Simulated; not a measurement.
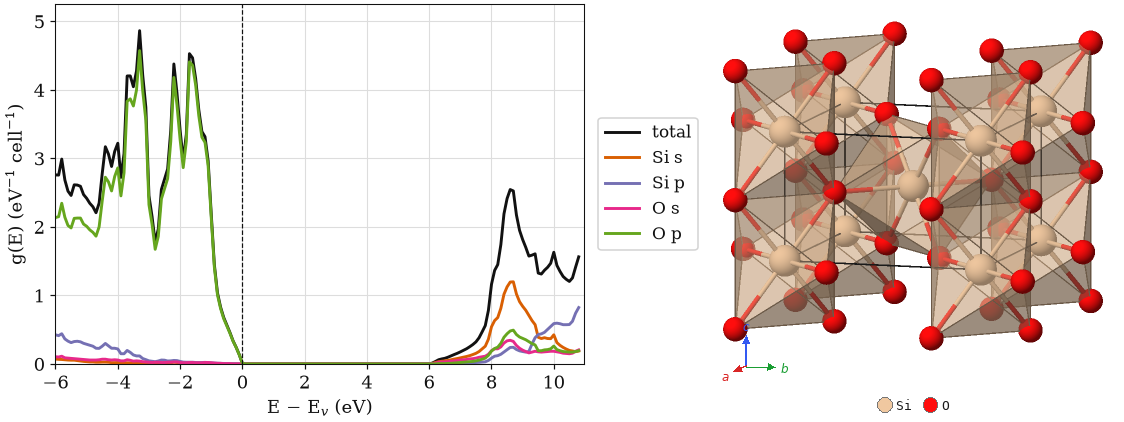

What does this figure show?

Density of states of rutile-type SiO2, space group P4_2/mnm, 6 atoms in the cell (a = 4.233 Å, c = 2.693 Å (tetragonal axes)), beside the structure. Computed with an electronic-structure code: r2SCAN, built-in PAW, no spin polarisation, no spin-orbit coupling, 6×6×10 k mesh in the self-consistent step, 500 eV cutoff. Energies are counted from the top of the valence band. The partial curves are projected on Löwdin-orthogonalised atomic shells.

There is a gap; over the k points computed it is 5.97 eV. By projected weight, the top eV of the valence band is O p almost alone.

The density of states comes from the program's own step for it, whose mesh and broadening can differ from those of the self-consistent step. The PAW data sets were made with another functional. LDA, GGA and most meta-GGA functionals understate gaps. The cell is at −10 GPa in this functional. The usual form of SiO2 is α-quartz.

The run behind this (6 atoms in its input) needed 13 s (wall time) on 2 threads of Intel Xeon Platinum 8488C (Sapphire Rapids), with a peak memory of 0.52 GiB. The host was shared with other jobs. The program was a development build.
